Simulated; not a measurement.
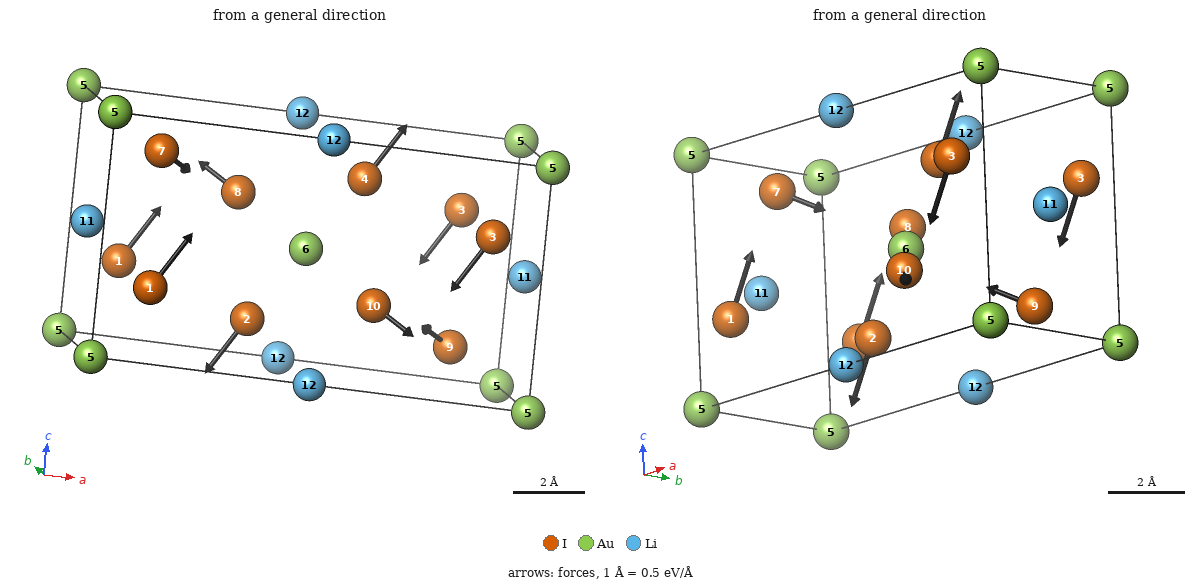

Structure drawing (spheres-only), viewed from two general directions. Thin lines show the simulation cell, with boundary atoms drawn in all their periodic places. The arrows are the computed forces on the atoms.

System: LiAuI₄. The calculation: unnamed code, DFT, PAW plane waves, r2SCAN, with plane-wave cutoff 500 eV, a 2×6×4 sampling of the Brillouin zone, Methfessel-Paxton smearing of 0.02 eV, no spin polarisation.

> Is the structure at rest?

No. The atoms still feel forces of up to about 0.75 eV/Å, far above a usual threshold of 0.01 to 0.03 eV/Å.

> On which atom is the force largest?

I1, I2, I3 and I4, about 0.75 eV/Å.

The structure is a structure as deposited in the Crystallography Open Database, scaled to 97.6 % of the listed volume; no relaxation was done. A calculation with the program used it as input.

The run behind this (12 atoms in its input) needed 5.4 min on one thread (processor not recorded). The program was a development build.
